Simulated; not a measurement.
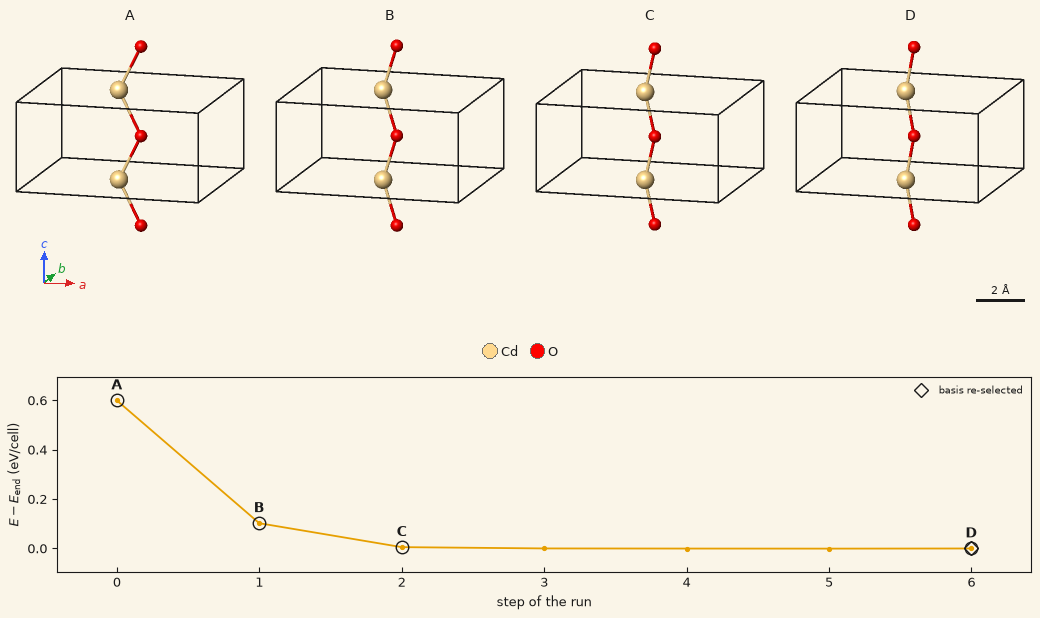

Frames of a relaxation of a wire of composition CdO, marked on the history of the run. A ball-and-stick model of the cell of the calculation, with the vacuum cut short, seen slightly off an axis.

Case: zigzag chain of atoms.

Computed with an electronic-structure code, DFT PBE, scalar-relativistic, plane waves, PAW.

The input:
```yaml
crystal:
  lattice:
    - [10.0, 0.0, 0.0]
    - [0.0, 9.3, 0.0]
    - [0.0, 0.0, 3.8618168153]
  atoms:
    - { symbol: Cd, position: [0.4517272898, 0.5, 0.0], spin: 0.5 }
    - { symbol: O, position: [0.5482727102, 0.5, 0.5], spin: 0.5 }
basis:
  ecutwfc: 420
kpoints:
  mp_grid: { grid: [1, 1, 17] }
hamiltonian:
  xc: pbe
scf:
  occupations: { method: gaussian, width: 0.05 }
output:
  forces: true
  stress: true
  eigenvalues: true
  populations: true
  write_density: true
  write_potential: true
  elf: true
  volumetric_format: npy
magnetization:
  spin_polarized: true
relax:
  adjacent_minimum: "off"
  f_tol: 0.01
  max_steps: 45
  cell: { fix: [a, b, alpha, beta, gamma], stress_tol: 0.03 }
```

Launched with:
```bash
dft run input.yaml --threads 2 --pin off --max-ram 5120MiB --backend cpu --events-out ev --progress --plain --runs-dir out
```

Describe the path.

Answer. After 5 accepted moves (6 points after the start) the energy has fallen by 0.600 eV per cell of the calculation. Largest force component: 2.1 eV/Å at the start, 0.00038 eV/Å at the end. The SCF was repeated once at an unchanged geometry on a basis and grid sized afresh for the cell, which shifted the energy by 0.6 meV per cell of the calculation at most. The largest moves relative to the layer's centre, 0.30 Å, are those of Cd1 and O2. By element the largest moves are Cd 0.30 Å, O 0.30 Å. Along the periodic axis the drawn cell goes c 3.862 → 3.835 Å (−0.7 %). Near-neighbour distances that change, for instance: Cd1–O2 2.159 → 1.951 Å. Bond angles that change, for instance: O2–Cd1–O2 126.9° → 158.9°, Cd1–O2–Cd1 126.9° → 158.9°. The program noted that the starting moments weren't kept. From step 0 to 1: Cd and O atoms move most (0.18 Å), energy −0.497 eV per cell of the calculation. From step 1 to 2: Cd and O atoms move most (0.09 Å), energy −96.9 meV per cell of the calculation. From step 2 to 6: Cd and O atoms move most (0.04 Å), energy −5.5 meV per cell of the calculation.

```json
{"step": "0", "E − E(0), meV/atom": "0.00", "largest force component, eV/Å": "2.0645", "note": ""}
{"step": "1", "E − E(0), meV/atom": "-248.73", "largest force component, eV/Å": "0.7645", "note": ""}
{"step": "2", "E − E(0), meV/atom": "-297.20", "largest force component, eV/Å": "0.0537", "note": ""}
{"step": "3", "E − E(0), meV/atom": "-299.84", "largest force component, eV/Å": "0.0542", "note": ""}
{"step": "4", "E − E(0), meV/atom": "-300.08", "largest force component, eV/Å": "0.0223", "note": ""}
{"step": "5", "E − E(0), meV/atom": "-300.21", "largest force component, eV/Å": "0.0004", "note": ""}
{"step": "6", "E − E(0), meV/atom": "-299.93", "largest force component, eV/Å": "0.0004", "note": "same geometry, new basis"}
```

Cost: the PBE cell relaxation behind this (2 atoms in its input) took 43 s (wall time) on 2 threads of Intel Xeon Platinum 8488C (Sapphire Rapids), with a peak memory of 0.64 GiB. The host was shared with other jobs. The program was a development build.
